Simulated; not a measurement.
```
Sn
1.0
     0.00000   -3.32815   -3.32815
     0.00000    3.32815   -3.32815
     6.65630    0.00000    0.00000
Sn
4
Direct
  0.00000 0.50000 0.73423
  0.50000 0.00000 0.26577
  0.50000 0.50000 0.00000
  0.00000 0.00000 0.50000
```

Space group P-4m2; not relaxed (largest force 0.9 eV/Å).

Computed with an electronic-structure code, DFT PBE, scalar-relativistic, plane waves, PAW.

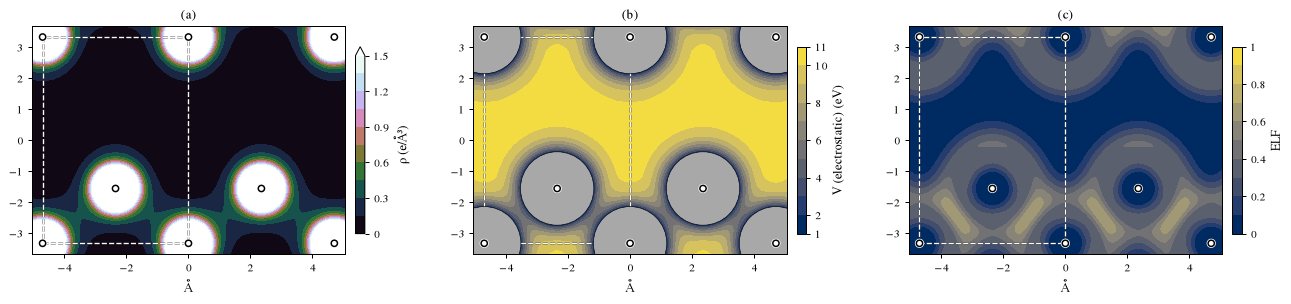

Sn. (a) valence pseudo-density; (b) electrostatic potential energy of an electron; (c) ELF on the (010) plane of the conventional cell. Circles mark the nuclei in the plane (Sn). Grey discs cover the atomic cores in the potential map.

The density is the valence pseudo-density of a PAW calculation; it isn't the true density close to the nuclei.

What does the map show?

Answer. The section cuts through Sn sites.
Sn–Sn (2.94 Å): ρ is about 0.31 e/Å³ halfway; the ELF peaks at about 0.65 between the atoms.
Between the atoms the lowest density in this plane is 0.009 e/Å³.
Outside the cores the potential energy rises away from the atoms and is highest about 2.8 Å from the nearest atoms; its zero is arbitrary.

Metal or insulator at this level of theory?

Answer. It has no gap at the Fermi level in this calculation.

The PBE single point behind this (4 atoms in its input) needed 1.7 min on 2 threads of Intel Xeon at 2.5 GHz (Skylake/Cascade Lake), with a peak memory of 0.95 GiB. Launch command: `dft run input.yaml --threads 2 --pin off --max-ram 5120MiB --backend cpu --events-out ev --progress --plain --runs-dir out`. The host was shared with other jobs. The program was a development build.
